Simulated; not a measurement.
System: Sc.

Method: structures of one element relaxed from several starts, energies per atom over the lowest found; plane waves with PAW datasets, scalar-relativistic, 0 K, zero pressure, differences under 4 meV/atom not resolved, mostly without spin and no moment found where it was tried; k meshes differ from cell to cell, which blurs steps of a few meV. Level: PBEsol.

- wave cutoff: 420 eV

The lowest cell of each common structure type is shown, the nine lowest types at most, among those that were run; symmetric cells are held by their symmetry and may be saddle points.

Predict the energies of relaxed structures above the lowest found. The cases: dhcp; omega; hcp; beta-tin; bcc; simple hexagonal; fcc; A15; 9R (Sm type).

The lowest is hcp; among the types shown, next comes 9R (Sm type), from 13.5 meV/atom up. In rising order: hcp (0.0); 9R (Sm type) (13.5); dhcp (22.1); fcc (46.6); omega (58.0); bcc (111.8); A15 (253.3); beta-tin (412.1); simple hexagonal (431.7), in meV/atom.

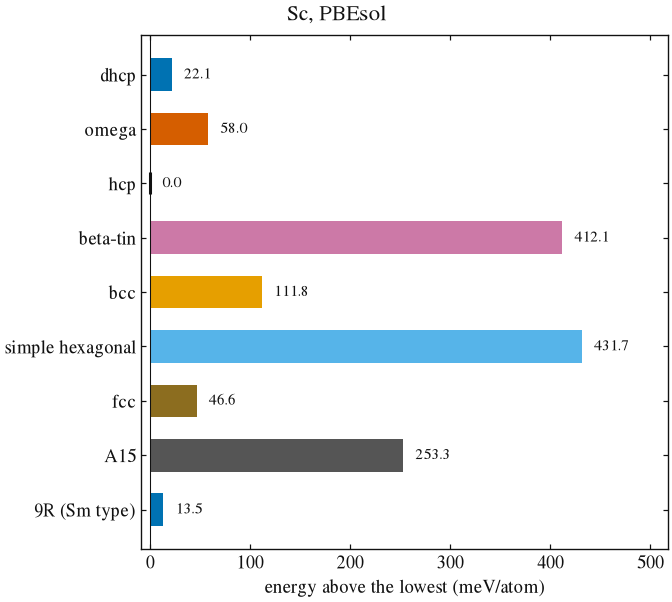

Keep in mind: the lowest cell of this level need not be the phase observed; 3 cells of other types, from 128 meV/atom up, lie in this range and aren't shown.

Run times: 17 timed runs behind this (PBEsol cell relaxation) took 6.6 s to 5.6 min of wall time each (median 39 s), on 1 to 4 threads of Intel Xeon Platinum 8259CL (Skylake/Cascade Lake), where recorded. Some hosts were shared, and the program was a development build.
